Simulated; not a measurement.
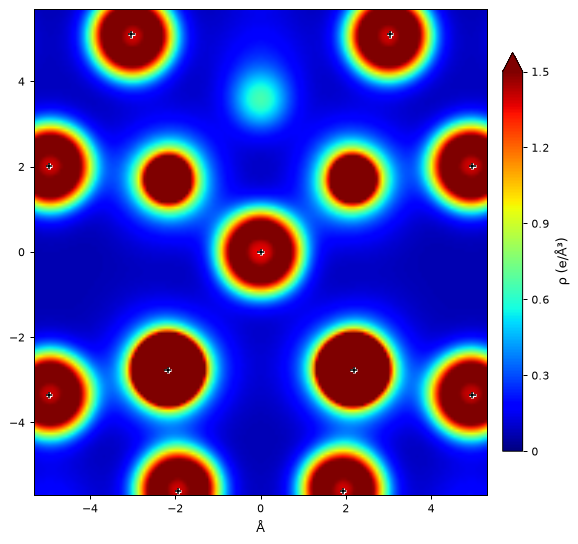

The valence charge density (pseudo) on a plane through atoms (crosses mark nuclei in the plane).

Theory: DFT LDA, scalar-relativistic, plane waves, PAW.

Candidates:
A. LaBr3, a = 7.79 Å, b = 7.79 Å, c = 4.42 Å, α = 90.00°, β = 90.00°, γ = 120.00°. Space group P6₃/m.
B. BaH4Cl2O2, a = 6.52 Å, b = 10.61 Å, c = 9.37 Å, α = 90.00°, β = 133.11°, γ = 90.00°. Space group P2₁/c.
C. La7Ir3, a = 9.94 Å, b = 9.94 Å, c = 6.36 Å, α = 90.00°, β = 90.00°, γ = 120.00°. Space group P6₃mc; a cell that goes back to a database of computed crystals (as listed there, or changed since), not necessarily the ambient phase; computed without spin polarisation.

Which candidate gave the map?

Candidate C: La7Ir3 on the (101) plane of the conventional cell, which holds La and Ir. La–Ir (2.85 Å): ρ is about 0.36 e/Å³ halfway.

Timing: 3 timed runs behind this (inputs of 8 to 36 atoms) needed 62 s to 3.9 min of wall time each, on 4 to 8 threads of Arm Neoverse N1 or Intel Xeon Platinum 8259CL (Skylake/Cascade Lake). The hosts were shared, so the times are rough. The program was a development build.
